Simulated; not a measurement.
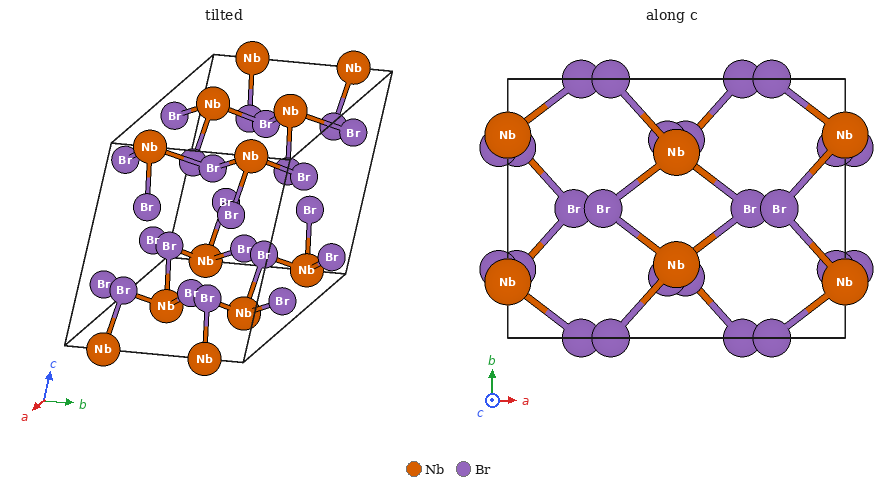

Structure drawing (ball-and-stick), viewed slightly off an axis and along the c axis. Thin lines show the conventional unit cell, with boundary atoms drawn in all their periodic places. Cell: a = 12.36 Å, b = 7.12 Å, c = 8.53 Å, α = 90.00°, β = 131.41°, γ = 90.00°.

This is a measured structure from the Crystallography Open Database, scaled to 97.3 % of the listed volume, not relaxed. It went into a calculation with the program.

Question: Characterise what is shown.

Answer: Chemical formula NbBr4. Space group: C2/m (No. 12). Lattice: base-centred monoclinic. One cell contains 4 Nb, 16 Br, 20 atoms in all. Nb is linked to six Br in a distorted octahedral arrangement at about 2.4 to 2.7 Å. Br takes three kinds of site: 4i with two Nb in a bent arrangement at about 2.6 Å; 8j with one Nb at about 2.4 Å; 4i with two Nb in a bent arrangement at about 2.7 Å. Not all metal-metal contacts are counted. The bonds build NbBr4 chains along [010].

Setup: unnamed code, DFT, PAW plane waves, PBE; a cutoff energy of 420 eV, k-points about 0.22 Å⁻¹ apart, Methfessel-Paxton smearing of 0.014 eV, no spin polarisation.

Question: What does the calculation say: metal or gapped?

Answer: A semiconductor at this level, with a gap of 0.89 eV on the k-mesh.

Question: What net charge does each kind of atom have (Bader)?

Answer: Nb +1.74 e; Br -0.50 to -0.41 e.

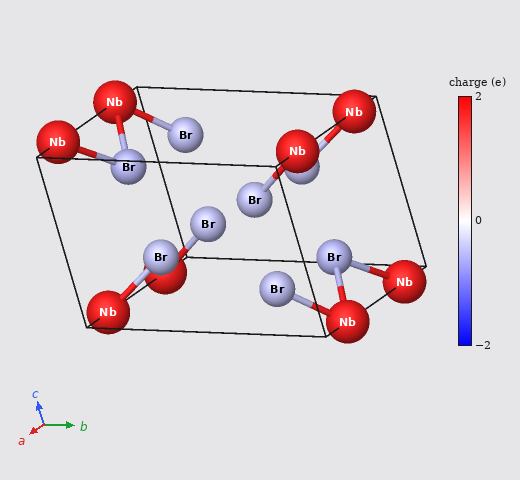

The atoms coloured by those charges. The run's cell of 10 atoms is drawn, so axes and origin can differ from the first picture.

Question: Has the structure come to rest?

Answer: No. The largest force is 0.66 eV/Å, on Br. The pressure is 3.3 GPa, so the cell would expand. The stress isn't hydrostatic: its largest component is 4.8 GPa in size.

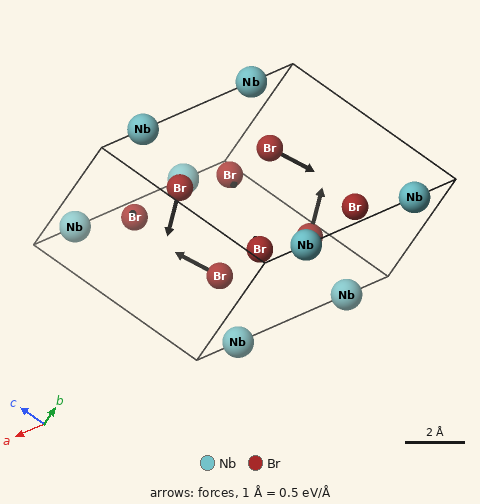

The forces as arrows. The run's cell of 10 atoms is drawn, so axes and origin can differ from the first picture.

The run behind this (10 atoms in its input) needed 3.9 min (wall time) on one thread (processor not recorded). The program was a development build.
